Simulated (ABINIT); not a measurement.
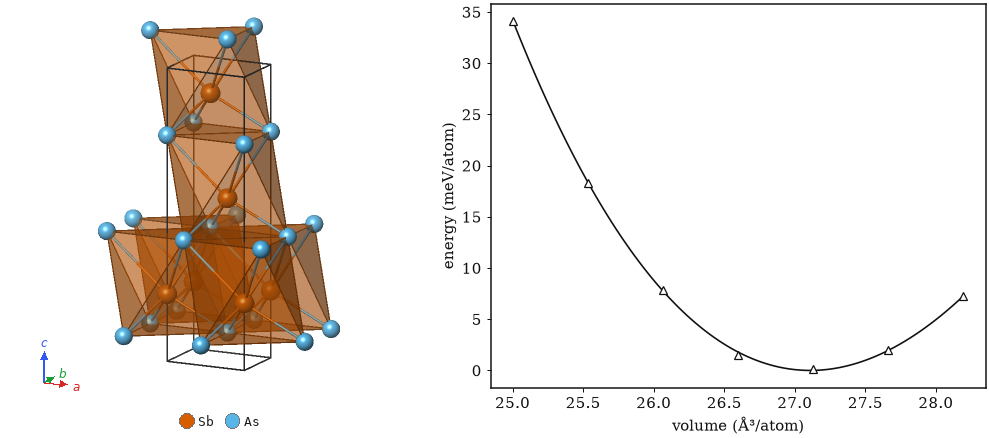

The figure shows the energy against volume for SbAs, space group R3m (No. 160). The conventional cell is drawn beside the plot.

The given structure:
```
Sb As
1.0
     2.03271    1.17359    3.71659
    -2.03271    1.17359    3.71659
     0.00000   -2.34718    3.71659
Sb As
1 1
Cartesian
  0.0000 0.0000 8.5954
  0.0000 0.0000 2.5544
```

Computed with ABINIT 10.8.3: plane-wave DFT, no spin polarisation; energies at scaled volumes of the given cell, shape and fractions fixed, counted from the fit's minimum, third-order Birch-Murnaghan fit. Level: PBE.

- k mesh: 8×8×8
- occupations: Fermi–Dirac
- smearing width: 0.05 eV
- potentials: JTH PAW PBE v2.0
- wave cutoff: 272.1 eV
- program settings: ecut fine grid 544.228 eV

This calculation gives: equilibrium volume 27.11 Å³/atom and bulk modulus 57.6 GPa.

Now As is replaced by Bi on all its sites, which gives BiSb in the same structure. The second calculation uses wave cutoff 598.6505 eV and k mesh 7×7×7. What happens?

The equilibrium volume rises from 27.11 to 34.67 Å³/atom (+28 %) and the bulk modulus falls from 57.6 to 46.2 GPa (−20 %).

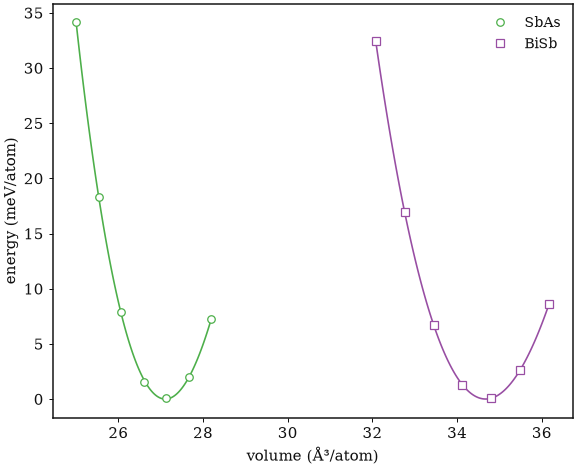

The two results together.

For SbAs, limits of the calculation: pressures at fixed basis lie under the slope of the energies; the cutoff is too low for a sound stress, which is left out; shape and atomic fractions are frozen while scaling, which makes layered, chain and framework solids too stiff.

For BiSb, limits of the calculation: pressures at fixed basis lie under the slope of the energies; spin-orbit coupling left out, heavy elements; shape and atomic fractions are frozen while scaling, which makes layered, chain and framework solids too stiff.

V0 and the bulk modulus come from third-order Birch–Murnaghan fits.

Run times: of two timed runs behind this (PBE equation of state; inputs of 2 atoms), the shorter took 2.4 min of wall time and the longer 7.6 min, on one thread of Arm Neoverse V1. Launch command: `abinit run.abi > log 2>&1`. The hosts were shared, so the times are rough.
